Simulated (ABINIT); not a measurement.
# Cu3Pt (P1) in ABINIT: single point with PBEsol

Aim: the single point of Cu3Pt with PBEsol.

Program: ABINIT 10.8.3 (patched build). These are calculated values, not measurements. Logs are shortened: lines on timing, memory, paths and dates and some standing lists are left out, and cuts for length are marked. The log counts tension as positive stress, the text compression.

## 1. The cell of the first run

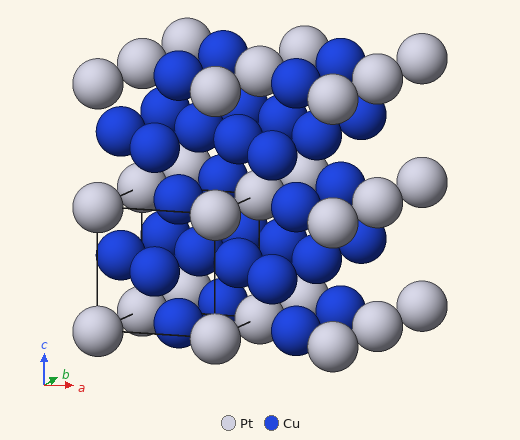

The structure, seen slightly off an axis (platinum light grey, copper blue).

## 2. Single point, PBEsol (atoms moved at random, drawn with an rms of 0.05 Å)

run.abi reads:

```
pp_dirpath "./"
pseudos "Pt.upf, Cu.upf"

acell 3*1.0
rprim
     7.0108839224     0.0000000000     0.0000000000
     0.0000000000     7.0108839224     0.0000000000
     0.0000000000     0.0000000000     7.0108839224
ntypat 2
znucl 78 29
natom 4
typat 1 2 2 2
xred
     0.0087130000    -0.0062330000    -0.0076310000
     0.5030910000     0.5043090000     0.0055050000
     0.4873510000     0.0059670000     0.5037610000
     0.0108670000     0.5049330000     0.5240350000
chkprim 0
chksymtnons 0
tolsym 1.0e-6

ecut 46.0

kptopt 1
ngkpt 7 7 7
nshiftk 1
shiftk 0.0 0.0 0.0

ixc -116133

nband 45
occopt 3
tsmear 0.05 eV

nstep 100
tolvrs 1.0e-10

iomode 3
prtwf 0
prtden 0
prteig 0
prtebands 0
enunit 2
```

Potentials or basis: PseudoDojo NC SR PBEsol v0.4.1 standard.

Launch:

```bash
$ abinit run.abi > log 2>&1
```

run.abo:

```text
.Version 10.8.3 of ABINIT
 Symmetries : space group P1 (#  1); Bravais aP (primitive triclinic)
================================================================================
 Values of the parameters that define the memory need of the present run
     intxc =       0    ionmov =       0      iscf =       7    lmnmax =       8
     lnmax =       8     mgfft =      45  mpssoang =       4    mqgrid =    3001
     natom =       4  nloc_mem =       1    nspden =       1   nspinor =       1
    nsppol =       1      nsym =       1    n1xccc =    2501    ntypat =       2
    occopt =       3   xclevel =       2
       mpw =        5163          nfft =       91125          nkpt =         172
================================================================================
================================================================================

--------------------------------------------------------------------------------
------------- Echo of variables that govern the present computation ------------
--------------------------------------------------------------------------------
 -outvars: echo values of preprocessed input variables --------
            acell      1.0000000000E+00  1.0000000000E+00  1.0000000000E+00 Bohr
              amu      1.95080000E+02  6.35460000E+01
          chkprim           0
      chksymtnons           0
             ecut      4.60000000E+01 Hartree
           enunit           2
                       outvar_i_n : Printing only first  50 k-points.
              ixc     -116133
                       outvar_i_n : Printing only first  50 k-points.
         kptrlatt        7    0    0      0    7    0      0    0    7
          kptrlen      4.90761875E+01
            natom           4
            nband          45
            ngfft          45      45      45
             nkpt         172
            nstep         100
             nsym           1
           ntypat           2
                       prtocc : prtvol=0, do not print more k-points.
           occopt           3
           prtden           0
        prtebands           0
           prteig           0
            prtwf           0
            rprim      7.0108839224E+00  0.0000000000E+00  0.0000000000E+00
                       0.0000000000E+00  7.0108839224E+00  0.0000000000E+00
                       0.0000000000E+00  0.0000000000E+00  7.0108839224E+00
          spgroup           1
           tolsym      1.00000000E-06
           tolvrs      1.00000000E-10
           tsmear      1.83746611E-03 Hartree
            typat      1  2  2  2
                       outvars : Printing only first  50 k-points.
           xangst      3.2325229978E-02 -2.3124429984E-02 -2.8311009981E-02
                       1.8664676087E+00  1.8709863887E+00  2.0423549986E-02
                       1.8080722088E+00  2.2137569985E-02  1.8689533087E+00
                       4.0316569973E-02  1.8733014287E+00  1.9441698487E+00
            xcart      6.1085831616E-02 -4.3698839488E-02 -5.3500055212E-02
                       3.5271126034E+00  3.5356518600E+00  3.8594915993E-02
                       3.4167612905E+00  4.1833944365E-02  3.5318098956E+00
                       7.6187275585E-02  3.5400266516E+00  3.6739485563E+00
             xred      8.7130000000E-03 -6.2330000000E-03 -7.6310000000E-03
                       5.0309100000E-01  5.0430900000E-01  5.5050000000E-03
                       4.8735100000E-01  5.9670000000E-03  5.0376100000E-01
                       1.0867000000E-02  5.0493300000E-01  5.2403500000E-01
            znucl       78.00000   29.00000

================================================================================

 chkinp: Checking input parameters for consistency.

================================================================================
== DATASET  1 ==================================================================

--- !DatasetInfo
iteration_state: {dtset: 1, }
dimensions: {natom: 4, nkpt: 172, mband: 45, nsppol: 1, nspinor: 1, nspden: 1, mpw: 5163, }
cutoff_energies: {ecut:  46.0, pawecutdg:  -1.0, }
electrons: {nelect:   7.50000000E+01, charge:   0.00000000E+00, occopt:   3.00000000E+00, tsmear:   1.83746611E-03, }
meta: {optdriver: 0, ionmov: 0, optcell: 0, iscf: 7, paral_kgb: 0, }
...

 Real(R)+Recip(G) space primitive vectors, cartesian coordinates (Bohr,Bohr^-1):
 R(1)=  7.0108839  0.0000000  0.0000000  G(1)=  0.1426354  0.0000000  0.0000000
 R(2)=  0.0000000  7.0108839  0.0000000  G(2)=  0.0000000  0.1426354  0.0000000
 R(3)=  0.0000000  0.0000000  7.0108839  G(3)=  0.0000000  0.0000000  0.1426354
 Unit cell volume ucvol=  3.4460243E+02 bohr^3
 Angles (23,13,12)=  9.00000000E+01  9.00000000E+01  9.00000000E+01 degrees

 getcut: wavevector=  0.0000  0.0000  0.0000  ngfft=  45  45  45
         ecut(hartree)=     46.000   => boxcut(ratio)=   2.05559

--- Pseudopotential description ------------------------------------------------
- pspini: atom type   1  psp file is ./Pt.upf
12 -116133 3 -1 1358                          pspcod,pspxc,lmax,lloc,mmax
     nproj     2     2     2     2

- pspini: atom type   2  psp file is ./Cu.upf
12 -116133 2 -1 1492                          pspcod,pspxc,lmax,lloc,mmax
     nproj     2     2     2     0

   6.85833829E+03                                ecore*ucvol(ha*bohr**3)
--------------------------------------------------------------------------------

================================================================================

--- !BeginCycle
iteration_state: {dtset: 1, }
solver: {iscf: 7, nstep: 100, nline: 4, wfoptalg: 0, }
tolerances: {tolvrs: 1.00E-10, }
...

     iter   Etot(hartree)      deltaE(h)  residm     vres2
 ETOT  1  -694.82926360149    -6.948E+02 7.037E-01 8.954E+03
 ETOT  2  -690.45995451240     4.369E+00 1.415E-01 5.289E+04
 ETOT  3  -698.04687913452    -7.587E+00 1.017E-01 2.854E+03
 ETOT  4  -698.55452637061    -5.076E-01 6.766E-02 2.059E+03
 ETOT  5  -698.78123397252    -2.267E-01 6.548E-03 8.413E+02
 ETOT  6  -698.92226566970    -1.410E-01 2.504E-02 1.228E+02
 ETOT  7  -698.93599155895    -1.373E-02 4.795E-03 5.187E+01
 ETOT  8  -698.94399894418    -8.007E-03 1.203E-02 1.020E+01
 ETOT  9  -698.94579709620    -1.798E-03 1.690E-03 1.409E+00
 ETOT 10  -698.94602831039    -2.312E-04 1.762E-03 3.749E-01
 ETOT 11  -698.94609815225    -6.984E-05 1.536E-03 2.613E-03
 ETOT 12  -698.94609855618    -4.039E-07 9.042E-04 3.180E-04
 ETOT 13  -698.94609852088     3.529E-08 1.117E-03 5.992E-04
 ETOT 14  -698.94609862958    -1.087E-07 5.532E-04 2.169E-06
 ETOT 15  -698.94609862994    -3.594E-10 1.847E-03 3.217E-08
 ETOT 16  -698.94609862994    -6.821E-12 3.514E-04 6.286E-10
 ETOT 17  -698.94609862994    -5.684E-13 1.023E-03 4.205E-11

 At SCF step   17       vres2   =  4.20E-11 < tolvrs=  1.00E-10 =>converged.

 Cartesian components of stress tensor (hartree/bohr^3)
  sigma(1 1)=  1.92043892E-04  sigma(3 2)= -1.72839184E-05
  sigma(2 2)=  1.73080898E-04  sigma(3 1)=  1.10230298E-05
  sigma(3 3)=  1.78628340E-04  sigma(2 1)=  2.45974770E-06

--- !ResultsGS
iteration_state: {dtset: 1, }
comment   : Summary of ground state results
lattice_vectors:
- [  7.0108839,   0.0000000,   0.0000000, ]
- [  0.0000000,   7.0108839,   0.0000000, ]
- [  0.0000000,   0.0000000,   7.0108839, ]
lattice_lengths: [   7.01088,    7.01088,    7.01088, ]
lattice_angles: [ 90.000,  90.000,  90.000, ] # degrees, (23, 13, 12)
lattice_volume:   3.4460243E+02
convergence: {deltae: -5.684E-13, res2:  4.205E-11, residm:  1.023E-03, diffor: null, }
etotal    :  -6.98946099E+02
entropy   :   0.00000000E+00
fermie    :   4.13765670E-01
cartesian_stress_tensor: # hartree/bohr^3
- [  1.92043892E-04,   2.45974770E-06,   1.10230298E-05, ]
- [  2.45974770E-06,   1.73080898E-04,  -1.72839184E-05, ]
- [  1.10230298E-05,  -1.72839184E-05,   1.78628340E-04, ]
pressure_GPa:  -5.3326E+00
xred      :
- [  8.7130E-03,  -6.2330E-03,  -7.6310E-03, Pt]
- [  5.0309E-01,   5.0431E-01,   5.5050E-03, Cu]
- [  4.8735E-01,   5.9670E-03,   5.0376E-01, Cu]
- [  1.0867E-02,   5.0493E-01,   5.2404E-01, Cu]
cartesian_forces: # hartree/bohr
- [ -1.03840503E-02,   8.55706711E-03,   1.66747054E-02, ]
- [  3.84368240E-03,  -3.72980575E-03,   2.89853783E-03, ]
- [  1.17396525E-02,  -3.42393837E-04,  -4.71175595E-03, ]
- [ -5.19928459E-03,  -4.48486753E-03,  -1.48614872E-02, ]
force_length_stats: {min:   6.08989875E-03, max:   2.14265652E-02, mean:   1.41355061E-02, }
...

 Integrated electronic density in atomic spheres:
 ------------------------------------------------
 Atom  Sphere_radius  Integrated_density
    1        2.00000         14.51861783
    2        2.00000         17.33334805
    3        2.00000         17.33695098
    4        2.00000         17.34181437
================================================================================

 ----iterations are completed or convergence reached----

 Mean square residual over all n,k,spin=   43.188E-08; max=  10.229E-04
 reduced coordinates (array xred) for    4 atoms
       0.008713000000     -0.006233000000     -0.007631000000
       0.503091000000      0.504309000000      0.005505000000
       0.487351000000      0.005967000000      0.503761000000
       0.010867000000      0.504933000000      0.524035000000
 rms dE/dt=  6.1531E-02; max dE/dt=  1.0419E-01; dE/dt below (all hartree)
    1       0.072795408374     -0.059998271893     -0.116907080399
    2      -0.026953573804      0.026143567498     -0.020323968915
    3      -0.082311303367      0.002394815800      0.033030917379
    4       0.036445618053      0.031437217996      0.104189505270

 cartesian coordinates (angstrom) at end:
    1      0.03232522997825    -0.02312442998444    -0.02831100998095
    2      1.86646760874399     1.87098638874095     0.02042354998626
    3      1.80807220878328     0.02213756998510     1.86895330874231
    4      0.04031656997287     1.87330142873939     1.94416984869170

 cartesian forces (hartree/bohr) at end:
    1     -0.01038405026605     0.00855706711272     0.01667470536193
    2      0.00384368239669    -0.00372980574740     0.00289853782685
    3      0.01173965245921    -0.00034239383742    -0.00471175595130
    4     -0.00519928458985    -0.00448486752789    -0.01486148723748
 frms,max,avg= 8.7765420E-03 1.6674705E-02   8.505E-07  8.084E-07  3.789E-07 h/b

 cartesian forces (eV/Angstrom) at end:
    1     -0.53396933382071     0.44002208276793     0.85744782485032
    2      0.19765009569441    -0.19179432294636     0.14904880781590
    3      0.60367720131528    -0.01760659902338    -0.24228823262383
    4     -0.26735796318898    -0.23062116079818    -0.76420840004239
 frms,max,avg= 4.5130794E-01 8.5744782E-01   4.373E-05  4.157E-05  1.949E-05 e/A
 length scales=  1.000000000000  1.000000000000  1.000000000000 bohr
              =  0.529177210544  0.529177210544  0.529177210544 angstroms
 Fermi (or HOMO) energy (hartree) =   0.41377   Average Vxc (hartree)=  -0.50877
 Eigenvalues (hartree) for nkpt= 172  k points:
 kpt#   1, nband= 45, wtk=  0.00292, kpt=  0.0000  0.0000  0.0000 (reduced coord)
  -3.69767   -3.69730   -3.69715   -3.19102   -2.13894   -2.13889   -2.13881   -2.13778
  -2.13768   -2.13755   -2.13684   -2.13679   -2.13676   -1.50486   -1.50470   -1.50458
   0.07086    0.21251    0.21291    0.24437    0.24495    0.24529    0.25375    0.31528
   0.31587    0.31614    0.34898    0.34942    0.36604    0.37093    0.37127    0.37132
   0.38903    0.39019    0.40917    0.40946    0.40980    0.47876    0.47927    0.48049
   0.67362    0.73359    0.73455    0.83798    0.83894
      occupation numbers for kpt#   1
   2.00000    2.00000    2.00000    2.00000    2.00000    2.00000    2.00000    2.00000
   2.00000    2.00000    2.00000    2.00000    2.00000    2.00000    2.00000    2.00000
   2.00000    2.00000    2.00000    2.00000    2.00000    2.00000    2.00000    2.00000
   2.00000    2.00000    2.00000    2.00000    2.00000    2.00000    2.00000    2.00000
   2.00000    1.99999    1.84877    1.82504    1.79330    0.00000    0.00000    0.00000
   0.00000    0.00000    0.00000    0.00000    0.00000
 prteigrs : prtvol=0 or 1, do not print more k-points.

 Fermi (or HOMO) energy (eV) =  11.25914   Average Vxc (eV)= -13.84434
 Eigenvalues (   eV  ) for nkpt= 172  k points:
 kpt#   1, nband= 45, wtk=  0.00292, kpt=  0.0000  0.0000  0.0000 (reduced coord)
-100.61873 -100.60859 -100.60449  -86.83217  -58.20362  -58.20224  -58.19995  -58.17183
 -58.16934  -58.16568  -58.14624  -58.14511  -58.14407  -40.94928  -40.94501  -40.94174
   1.92828    5.78256    5.79353    6.64966    6.66540    6.67466    6.90497    8.57929
   8.59514    8.60261    9.49612    9.50823    9.96056   10.09350   10.10279   10.10401
  10.58606   10.61761   11.13396   11.14190   11.15111   13.02786   13.04155   13.07492
  18.33010   19.96193   19.98806   22.80250   22.82865
 prteigrs : prtvol=0 or 1, do not print more k-points.

--- !EnergyTerms
iteration_state     : {dtset: 1, }
comment             : Components of total free energy in Hartree
kinetic             :  2.98251785087807E+02
hartree             :  1.92761992508256E+02
xc                  : -9.29830697848234E+01
Ewald energy        : -4.59453249685027E+02
psp_core            :  1.99021764849642E+01
local_psp           : -5.64976443697040E+02
non_local_psp       : -9.24486127860519E+01
internal            : -6.98945421871915E+02
'-kT*entropy'       : -6.76758027508289E-04
total_energy        : -6.98946098629943E+02
total_energy_eV     : -1.90192922549409E+04
band_energy         : -6.26672579648445E+01
...

 Cartesian components of stress tensor (hartree/bohr^3)
  sigma(1 1)=  1.92043892E-04  sigma(3 2)= -1.72839184E-05
  sigma(2 2)=  1.73080898E-04  sigma(3 1)=  1.10230298E-05
  sigma(3 3)=  1.78628340E-04  sigma(2 1)=  2.45974770E-06

-Cartesian components of stress tensor (GPa)         [Pressure= -5.3326E+00 GPa]
- sigma(1 1)=  5.65012639E+00  sigma(3 2)= -5.08510435E-01
- sigma(2 2)=  5.09221582E+00  sigma(3 1)=  3.24308733E-01
- sigma(3 3)=  5.25542719E+00  sigma(2 1)=  7.23682759E-02

== END DATASET(S) ==============================================================
================================================================================

 -outvars: echo values of variables after computation  --------
            acell      1.0000000000E+00  1.0000000000E+00  1.0000000000E+00 Bohr
           etotal     -6.9894609863E+02
            fcart     -1.0384050266E-02  8.5570671127E-03  1.6674705362E-02
                       3.8436823967E-03 -3.7298057474E-03  2.8985378268E-03
                       1.1739652459E-02 -3.4239383742E-04 -4.7117559513E-03
                      -5.1992845898E-03 -4.4848675279E-03 -1.4861487237E-02
            rprim      7.0108839224E+00  0.0000000000E+00  0.0000000000E+00
                       0.0000000000E+00  7.0108839224E+00  0.0000000000E+00
                       0.0000000000E+00  0.0000000000E+00  7.0108839224E+00
           strten      1.9204389248E-04  1.7308089766E-04  1.7862833961E-04
                      -1.7283918378E-05  1.1023029782E-05  2.4597477023E-06
           xangst      3.2325229978E-02 -2.3124429984E-02 -2.8311009981E-02
                       1.8664676087E+00  1.8709863887E+00  2.0423549986E-02
                       1.8080722088E+00  2.2137569985E-02  1.8689533087E+00
                       4.0316569973E-02  1.8733014287E+00  1.9441698487E+00
             xred      8.7130000000E-03 -6.2330000000E-03 -7.6310000000E-03
                       5.0309100000E-01  5.0430900000E-01  5.5050000000E-03
                       4.8735100000E-01  5.9670000000E-03  5.0376100000E-01
                       1.0867000000E-02  5.0493300000E-01  5.2403500000E-01
 Calculation completed.
```

It took 36 min on 1 thread of AMD EPYC 7R13 (Zen 3), shared host; peak memory 0.68 GiB.

Results:

| Item | Value |
| --- | --- |
| Free energy | -19019.2923 eV |
| Pressure | -5.3 GPa |
| Largest force | 1.102 eV/Å |
| Band gap on the k mesh | none (metal or under the smearing width) |
| Valence electrons inside the program's atomic spheres | Pt 14.52; Cu 17.33, 17.34 |

Forces on the atoms (eV/Å):
```
Pt  -0.534  0.440  0.857
Cu   0.198 -0.192  0.149
Cu   0.604 -0.018 -0.242
Cu  -0.267 -0.231 -0.764
```

Stress tensor (GPa, compression positive):
```
-5.65 -0.07 -0.32
-0.07 -5.09  0.51
-0.32  0.51 -5.26
```

The run has no spin-orbit coupling, so splittings on Pt are missing.
